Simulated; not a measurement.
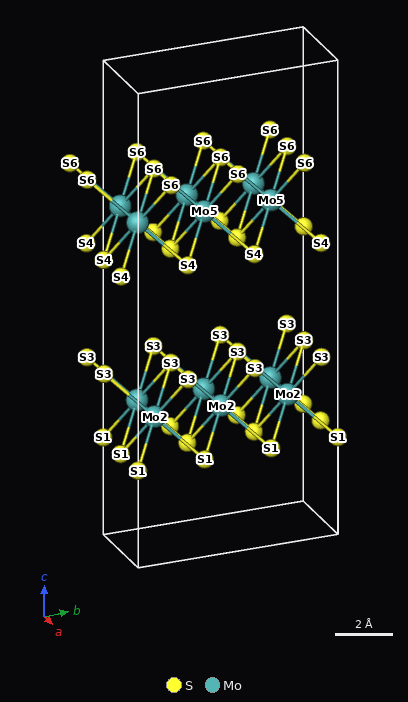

**Figure 1.** The structure as given in the input (ball-and-stick view of the 2 × 3 repeat of the cell, with the vacuum cut short, seen slightly off an axis; bonded neighbours outside the cell are drawn too; atoms are numbered from 1 in the order of the input). Near neighbours in the crystal (not all of them lie inside the picture): S has 3 Mo at 2.42 Å; Mo has 6 S at 2.42 Å.

**MoS₂: single-point calculation (part 1 of 3)**

System: MoS₂ (slab, 6 atoms in the cell).
Method: DFT, PBE, dispersion d3bj, plane waves, PAW, PAW set soft_1, no spin polarisation.

The structure derives from an entry of the Crystallography Open Database. Some settings of this run were made unusual or wrong on purpose. Figures and captions count atoms from 1; the log counts them from 0 in places.

## Log
```
Engine: dft, x86_64-unknown-linux-gnu
Pseudopotentials: kind: paw
Pseudopotential: S, paw, valence charge 6, recommended cutoff 420 eV (normal), [file]
Pseudopotential: Mo, paw, valence charge 14, recommended cutoff 420 eV (normal), [file]
Functional definition: PBE
  parameter kappa = 0.804
  parameter beta = 0.06672455060314922
  exchange = pbe_x(kappa = kappa, mu = beta*pi^2/3)
  correlation = pbe_c(beta = beta)
Crystal: 6 atoms, lattice volume = 203.700 Å³
Basis set: ecut = 420 eV, 3957 PW (Γ), exchange–correlation on 48×48×324 points (8 copies of the dense FFT grid, shifted against one another)
Bands: 32, of which v1, the nominal top of the filled ones, is band 26 counted from 1 (25 counted from 0)
Symmetry: 2 space group operations
k-points: 1
Non-local potential: S, projectors of the file, l = 0: 2, l = 1: 2, l = 2: 1
Non-local potential: Mo, projectors of the file, l = 0: 3, l = 1: 2, l = 2: 2, l = 3: 1
PAW form: soft (Blöchl's): semilocal exchange-correlation on the pseudo side does not see the compensation charge
PAW one-centre angular grid: S, 110 points (default); XC on 64 Gauss nodes
PAW one-centre angular grid: Mo, 590 points (default); XC on 64 Gauss nodes
Initial density: superposition of atomic densities (neutral atoms: chi_scale 0, normalization atom)
Initial wavefunctions: pseudopotential atomic-orbital guess
Functional: x = pbe(κ = 0.804, μ = 0.2195149727645171), c = pbe(β = 0.06672455060314922)
```

The run behind this (6 atoms in its input) took 3.3 s of wall time on one thread of Intel Xeon Platinum 8488C (Sapphire Rapids), with a peak memory of 0.39 GiB. Command: `dft run input.yaml --threads 1 --pin off --max-ram 3072MiB --backend cpu --events-out ev --progress --plain --runs-dir out`. The host was shared, so the time is rough. The program was a development build.
